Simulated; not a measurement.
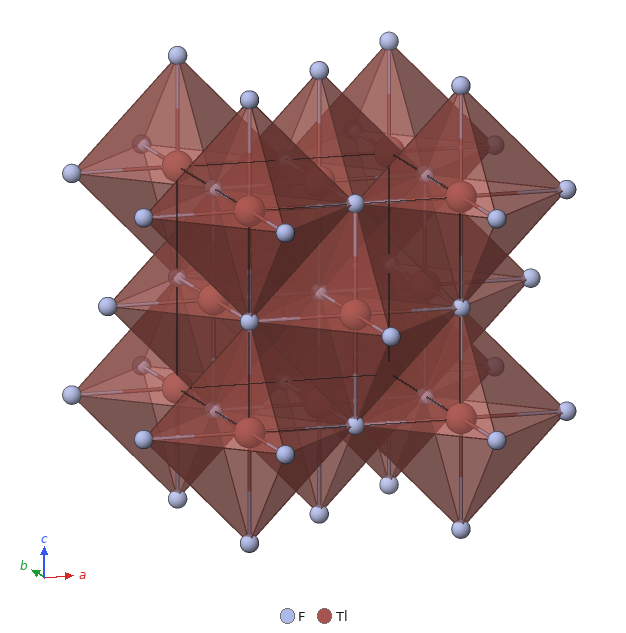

A polyhedral rendering, viewed slightly off an axis. The edges of the drawn cell (a repeat of the simulation cell) are marked. A few atoms beyond the faces are included.

TlF, a = 5.423 Å, b = 5.601 Å, c = 5.514 Å, α = 90.00°, β = 90.00°, γ = 90.00°. Strictly the space group is Fmmm (No. 69, within 0.01 Å). It is a distorted form of a face-centred cubic structure, space group Fm-3m (No. 225) within 0.25 Å: rock salt (NaCl type). Starting structure: a structure as deposited in the Crystallography Open Database. The cell was then strained or its atoms displaced on purpose. An electronic-structure calculation with the program was run on it.

This one geometry was computed with an electronic-structure code (DFT, plane waves, PAW) at three levels of theory: PBE, r2SCAN and HSE06.

Question: Which level gives the highest pressure at this volume, and what does that say about its equilibrium volume?

Answer: Highest: PBE (3.7 GPa), which points to the largest equilibrium volume. Lowest, with the smallest volume: r2SCAN (1.3 GPa). Levels within 0.5 GPa of each other can't be told apart.

Question: How does the band gap change with the level of theory?

Answer: PBE: a gap of 1.93 eV, direct; r2SCAN: a gap of 2.27 eV, direct; HSE06: a gap of 2.85 eV, direct.

Question: Collect the results in a table.

Answer:
| level | cutoff (eV) | k-mesh of the run's cell | gap (eV) | pressure (GPa) |
| --- | --- | --- | --- | --- |
| PBE | 420 | 10×10×10 | 1.93 | 3.7 |
| r2SCAN | 500 | 10×10×10 | 2.27 | 1.3 |
| HSE06 | 420 | 6×6×6 | 2.85 | 3.1 |

Gaps are taken on the k-mesh or band path of each run.

Wall time of the runs with 2 atoms in the input: PBE single point, 1.4 s; r2SCAN single point, 3.4 s; HSE06 single point, 28 s. They ran on 4 threads of Arm Neoverse V2. Launch command: `dft run input.yaml --threads 4 --pin off --max-ram 4608MiB --backend cpu --events-out ev --progress --plain --runs-dir out`. Each time covers all that its run computed. The hosts were shared, so the times are rough. The program was a development build.
